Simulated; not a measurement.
# Calculations on ScPt

**1. Relaxation**

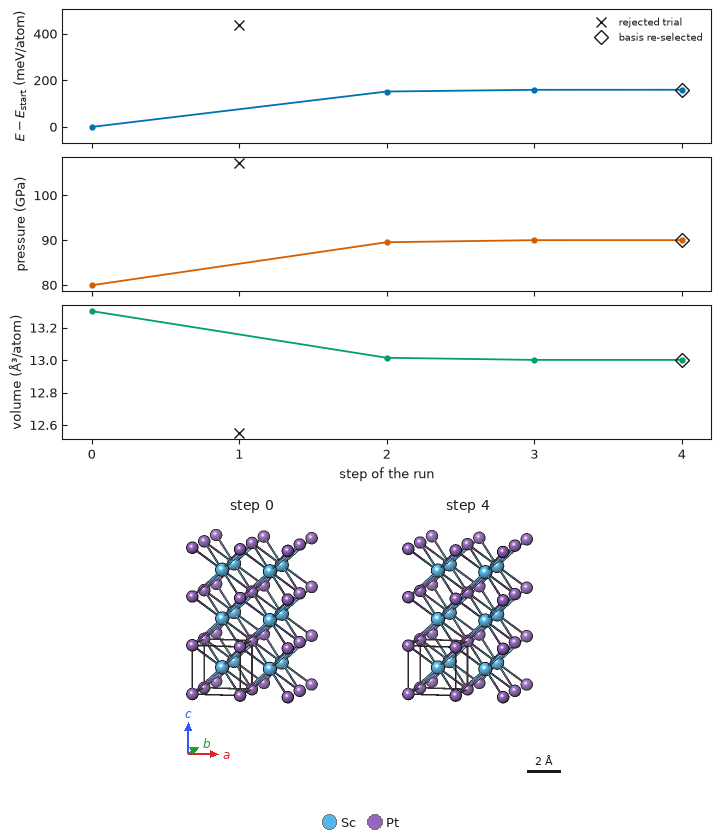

First and last geometry of a relaxation of solid ScPt (set up in Pm-3m), with the history of the run. A ball-and-stick model of the cell of the calculation, repeated 2 × 2 × 3 with one cell outlined, seen slightly off an axis.

Case: relaxed at 90 GPa.

Level of theory: DFT PBE, scalar-relativistic, plane waves, PAW.

Input file:
```yaml
crystal:
  lattice:
    - [2.9853691373, 0.0, 0.0]
    - [0.0, 2.9853691373, 0.0]
    - [0.0, 0.0, 2.9853691373]
  atoms:
    - { symbol: Sc, position: [0.5, 0.5, 0.5] }
    - { symbol: Pt, position: [0.0, 0.0, 0.0] }
basis:
  ecutwfc: 420
kpoints:
  mp_grid: { grid: [14, 14, 14] }
hamiltonian:
  xc: pbe
scf:
  occupations: { method: gaussian, width: 0.1 }
output:
  forces: true
  stress: true
  eigenvalues: true
relax:
  adjacent_minimum: "off"
  f_tol: 0.008
  max_steps: 50
  cell: { stress_tol: 0.08, p_target: 90.0 }
```

Q: Did the run converge, and what did it change?

A: It converged. No atom moves by more than 0.005 Å relative to the cell. The drawn cell changes as follows: a = b = c 2.985 → 2.963 Å (−0.8 %); the volume changes by −2.3 %. Among the contacts that change: Sc1–Sc1 2.985 → 2.963 Å, Sc1–Pt2 2.585 → 2.566 Å. The space group stays Pm-3m (No. 221). Over 2 accepted moves (4 points after the start) the energy rises by 160 meV per atom. With the target pressure of 90 GPa, the enthalpy E + pV changes by −9.6 meV per atom. All forces vanish by symmetry, so only the cell relaxes. Pressure: 79.96 GPa at the start and 90.02 GPa at the end. The line search rejected the trial step at point 1 of the run, counted from 0. At 1 point the geometry stayed and the basis and grid were re-selected for the new cell (energy shift of 0.2 meV per atom at most each time).

**2. Relaxation**

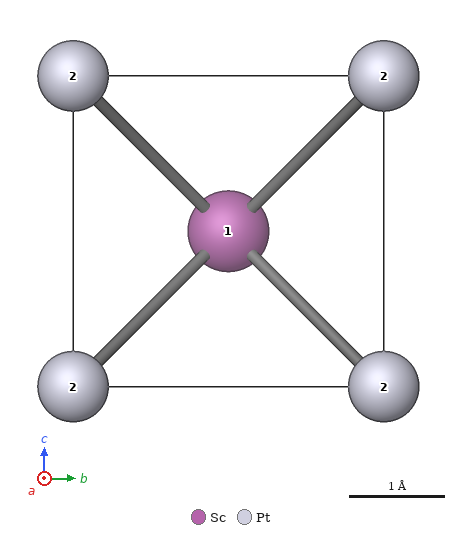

This is the input geometry for a relaxation of solid ScPt (set up in Pm-3m). The picture is a ball-and-stick view of the cell of the calculation, seen along the a axis.

The calculation used an electronic-structure code, DFT PBE, scalar-relativistic, plane waves, PAW.

Input
```yaml
crystal:
  lattice:
    - [3.27, 0.0, 0.0]
    - [0.0, 3.27, 0.0]
    - [0.0, 0.0, 3.27]
  atoms:
    - { symbol: Sc, position: [0.5, 0.5, 0.5] }
    - { symbol: Pt, position: [0.0, 0.0, 0.0] }
basis:
  ecutwfc: 420
kpoints:
  mp_grid: { grid: [14, 14, 14] }
hamiltonian:
  xc: pbe
scf:
  occupations: { method: gaussian, width: 0.1 }
output:
  forces: true
  stress: true
  eigenvalues: true
relax:
  adjacent_minimum: "off"
  f_tol: 0.005
  max_steps: 80
  cell: { stress_tol: 0.05 }
```

What does the optimiser find from here?

Over 2 accepted moves (4 points after the start) the energy falls by 7.4 meV per atom. All forces vanish by symmetry, so only the cell relaxes. The pressure goes from 4.49 to −0.01 GPa. The line search rejected the trial step at point 1 of the run, counted from 0. At 1 point the geometry stayed and the basis and grid were re-selected for the new cell (energy shift of 0.2 meV per atom at most each time). The atoms keep their places relative to the cell (all moves are under 0.005 Å). Cell: a = b = c 3.270 → 3.303 Å (+1.0 %). Volume +3.1 %. Near-neighbour distances that change, for instance: Sc1–Sc1 3.270 → 3.303 Å, Sc1–Pt2 2.832 → 2.861 Å. The space group stays Pm-3m (No. 221). The run took about 15 core-seconds on a shared host.

Step by step:

| step | E − E(0), meV/atom | pressure, GPa | volume, Å³/atom | note |
| --- | --- | --- | --- | --- |
| 0 | 0.00 | 4.49 | 17.483 |  |
| 1 | 14.60 | -6.59 | 19.021 | rejected |
| 2 | -7.13 | -0.39 | 18.075 |  |
| 3 | -7.21 | -0.01 | 18.024 |  |
| 4 | -7.37 | -0.01 | 18.024 | same geometry, new basis |

The end point in the same view:

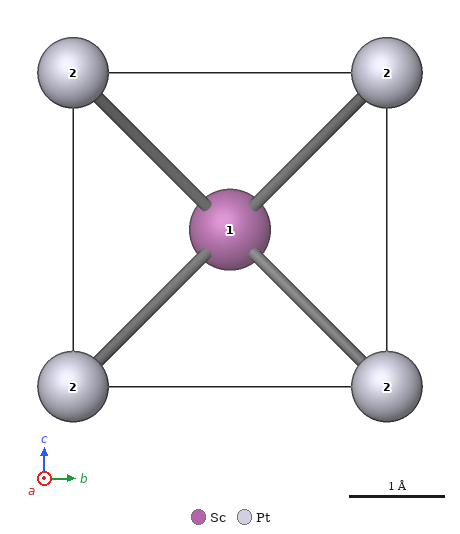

**3. Series**

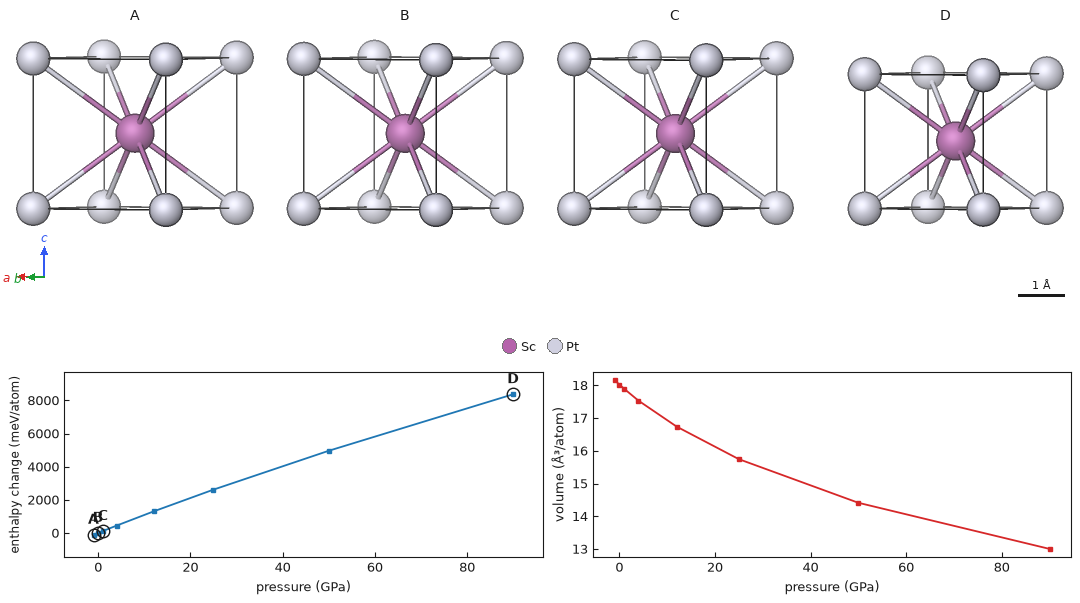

Members of a series of calculations on solid ScPt (set up in Pm-3m), marked on the first curve. The picture is a ball-and-stick view of the cell of the calculation, seen from a free direction.

The calculation used DFT PBE, scalar-relativistic, plane waves, PAW. Set-up: plane-wave cutoff 420 eV; k-point mesh 14 × 14 × 14; occupations gaussian; smearing width 0.1 eV; no spin polarisation.

> Describe the series.

The structure is relaxed at several pressures. A (pressure −1.0 GPa): enthalpy change −113 meV/atom, volume 18.16 Å³ per atom. B (pressure 0.0 GPa): enthalpy change 0.0 meV/atom, volume 18.02 Å³ per atom. C (pressure 1.0 GPa): enthalpy change 112 meV/atom, volume 17.90 Å³ per atom. D (pressure 90.0 GPa): enthalpy change 8370 meV/atom, volume 13.00 Å³ per atom. The rest compares A with D. The volume changes by −28.4 %, with a = b = c 3.311 → 2.963 Å (−10.5 %). Among the bonded contacts that change: Pt–Sc 2.868 → 2.566 Å.
